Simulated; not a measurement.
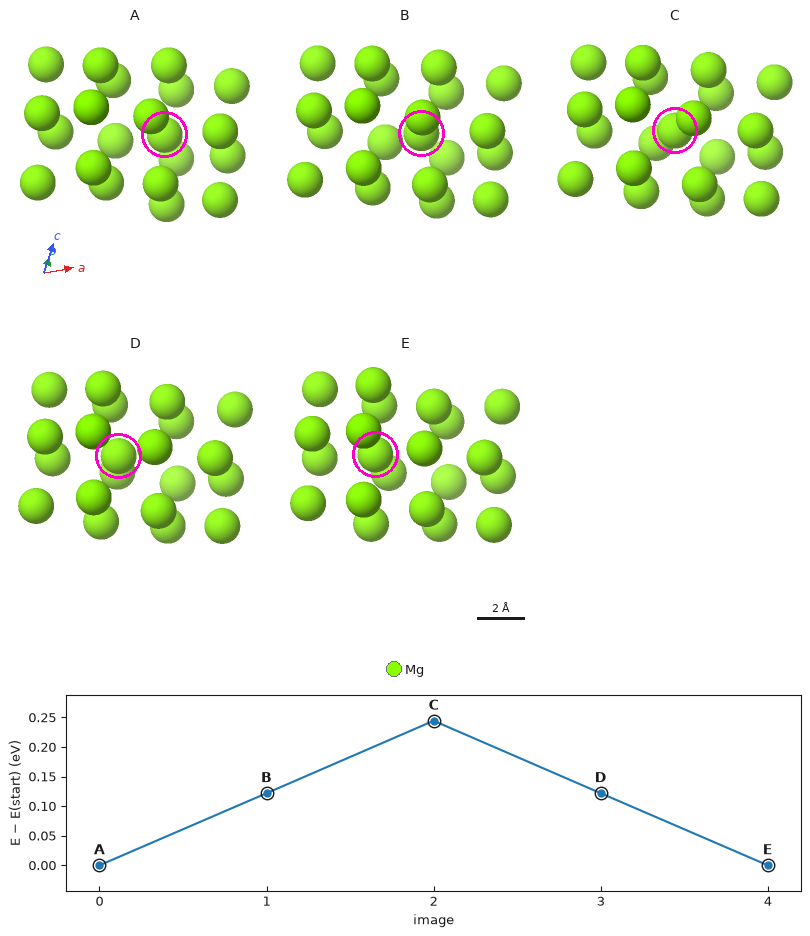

A nudged-elastic-band calculation for a defect cell of composition Mg with a Mg vacancy (23 atoms in the cell). Images are numbered from 0 (start) to 4 (end). Frames A to E are images 0, 1, 2, 3, 4. A spheres-only model of the atoms within 5.0 Å of the middle of the path, seen from a free direction. The moving atom is ringed, with any periodic copies.

Level of theory: DFT PBE, scalar-relativistic, plane waves, PAW. Run with plane-wave cutoff 420 eV; k-point mesh 4 × 4 × 4; Gaussian smearing 0.1 eV; 3 movable images; no climbing image; force threshold 0.05 eV/Å; iteration limit 5.

Question: Read off the barrier and say what moves.

Answer: It is a vacancy jump: a nearby atom moves into the empty site and leaves its own site empty. A Mg atom travels furthest, 2.85 Å from end to end, along [−3 0 1], on a straight line. At the highest image its nearest neighbour (Mg) is 3.02 Å away, against 3.15 Å at the start, and the surrounding atoms stand up to 0.13 Å off the mean of their end positions. The two ends have the same energy, and the highest point, image 2, lies 0.244 eV above the start. The band converged in 3 iterations. The largest component of the band force went from 0.42 to 0.026 eV/Å. No image climbed, so unless symmetry puts the highest image on the saddle point, the true maximum along this path can be higher.

The run took 7 min on 4 threads of Intel(R) Xeon(R) Platinum 8559C (Emerald Rapids) (shared host), peak memory 6.6 GiB.
